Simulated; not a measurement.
InGa3N4

Input

```
crystal:
  lattice:
    - [3.2639862976, 0.0, 0.0]
    - [-1.6319931488, 2.8266950513, 0.0]
    - [0.0, 0.0, 10.7134442895]
  atoms:
    - { symbol: In, position: [0.0102514683, 0.0075045957, 0.9978595314] }
    - { symbol: Ga, position: [0.6667003747, 0.3333580093, 0.2593647527] }
    - { symbol: Ga, position: [0.6583159082, 0.3272201539, 0.7380161631] }
    - { symbol: Ga, position: [-0.0073238021, -0.0053613952, 0.4985515034] }
    - { symbol: "N", position: [0.675894408, 0.3400885088, 0.0798371275] }
    - { symbol: "N", position: [0.6594281359, 0.328034361, 0.5561001565] }
    - { symbol: "N", position: [-0.0005788824, -0.0004237714, 0.3167078635] }
    - { symbol: "N", position: [-0.007587663, -0.0055545548, 0.7953639019] }
basis:
  ecutwfc: 420
kpoints:
  mp_grid: { grid: [12, 12, 4] }
hamiltonian:
  xc: pbesol
scf:
  occupations: { method: gaussian, width: 0.05 }
output:
  forces: true
  stress: true
  eigenvalues: true
  write_density: true
  write_potential: true
  elf: true
  volumetric_format: npy
```

Command:

```sh
dft run input.yaml --threads 2 --pin off --max-ram 5120MiB --backend cpu --events-out ev --progress --plain --runs-dir out
```

Below, planes, directions and counts refer to the conventional cell (a = 3.26 Å, b = 3.26 Å, c = 10.71 Å, α = 90.00°, β = 90.00°, γ = 120.00°).

Space group P1; a cell that goes back to a database of computed crystals (as listed there, or changed since), not necessarily the ambient phase.

Level of theory: DFT PBEsol, scalar-relativistic, plane waves, PAW.

Core electrons are frozen (PAW), and the valence fields are smoothed inside the atomic spheres.

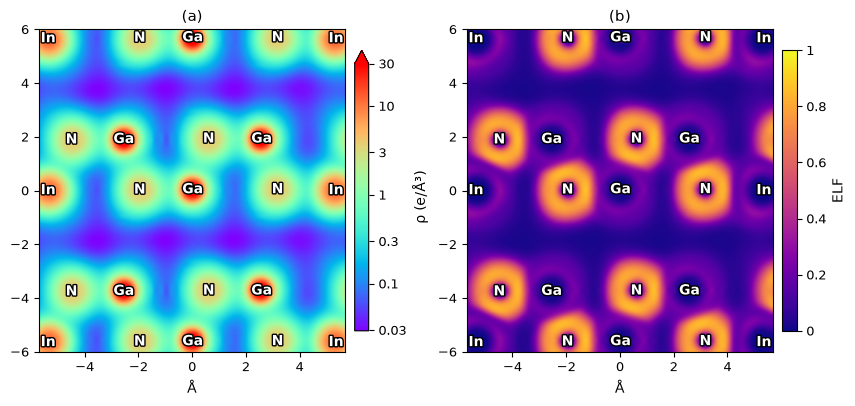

Figure 1. (a) valence pseudo-density; (b) electron localisation function on the (110) plane of the conventional cell.

**What does the map show?**

The section cuts through In, Ga and N sites.
Ga–N (1.92 Å): the density is about 0.79 e/Å³ at the midpoint; the ELF peaks at about 0.85 in the valence shell of N, 0.6 Å from its nucleus, and is about 0.45 at the midpoint.
In–N (2.08 Å): ρ is about 0.68 e/Å³ halfway; the ELF peaks at about 0.85 in the valence shell of N, 0.7 Å from its nucleus, and is about 0.25 at the midpoint: no localised pair shows between them.
Ga–N (1.98 Å): ρ at the midpoint is about 0.69 e/Å³; the ELF peaks at about 0.85 in the valence shell of N, 0.7 Å from its nucleus, and is about 0.45 at the midpoint.
In–N (2.17 Å): the density is about 0.57 e/Å³ at the midpoint; the ELF peaks at about 0.85 in the valence shell of N, 0.7 Å from its nucleus, and is about 0.25 at the midpoint: no localised pair shows between them.
Between the atoms the lowest density in this plane is 0.03 e/Å³.

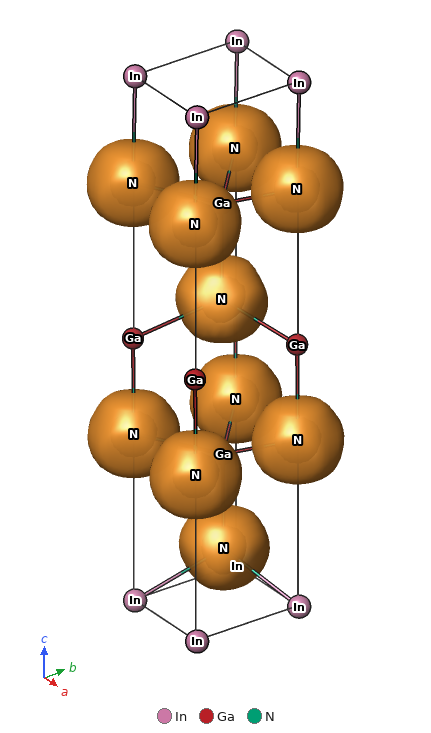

Figure 2. Isosurface of the ELF at 0.7 (orange), seen slightly off an axis. Core shells and regions of very low density are left out. Sticks mark near contacts.

**Where are the electrons localised?**

The surface consists of four regions wrapped around N (the valence shell of each), counted in one cell of 8 atoms. Any copies at cell faces, edges or corners count once.

**Does the calculation give a band gap?**

It is gapped, with a Kohn–Sham gap of 0.68 eV at the computed k-points, an upper bound to the gap of this method.

Timing: a run of the PBEsol single point behind this (8 atoms in its input) took 87 s of wall time on 2 threads of Arm Neoverse V1, with a peak memory of 1 GiB. The host was shared with other jobs. The program was a development build.
